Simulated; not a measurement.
System: TaO₂F, space group P4/mmm (No. 123).

Starting cell:
```yaml
crystal:
  lattice:
    - [3.85795, 0.00000, 0.00000]
    - [0.00000, 3.85795, 0.00000]
    - [0.00000, 0.00000, 4.06074]
  atoms:
    - { symbol: Ta, position: [0.00000, 0.00000, 0.00000] }
    - { symbol: O, position: [0.00000, 0.50000, 0.00000] }
    - { symbol: O, position: [0.50000, 0.00000, 0.00000] }
    - { symbol: F, position: [0.00000, 0.00000, 0.50000] }
```

Computed with an electronic-structure code: Born effective charges by linear response at the zone centre, in units of the proton charge, Cartesian axes of the given cell; DFT, PBEsol, plane waves, PAW. Level: PBEsol, no spin polarisation.

| setting | value |
| --- | --- |
| periodic directions | 3 |
| potentials | PAW |
| wave cutoff | 420 eV |
| k mesh | 6×6×6 |

Predict the mean Born effective charge of each atom. The cases: Ta; O 1; O 2; F.

The largest in size is that of Ta, 8.55 e, and the charges add up to 0.00 e. O 1 and O 2 are equally anisotropic; for O 1: its diagonal components run from −7.87 to −0.97 e.

```csv
atom,mean Born effective charge (e),Born charge xx (e),Born charge zz (e)
Ta,8.6,10.183,5.297
O 1,-3.4,-1.492,-0.971
O 2,-3.4,-7.869,-0.971
F,-1.7,-0.822,-3.356
```

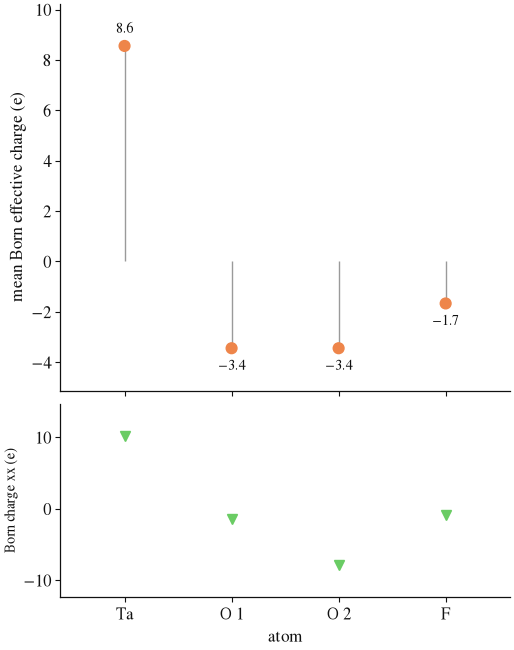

Note: response not fully shown to be converged on the k mesh.

Run time: the PBEsol phonon run behind this took 40 s (wall time) on 2 threads of Intel Xeon 6975P-C (Granite Rapids). Command: `dft run input.yaml --threads 2 --pin off --max-ram 2211MiB --backend cpu --events-out ev --progress --plain --runs-dir out`. The host was shared with other jobs. The program was a development build.
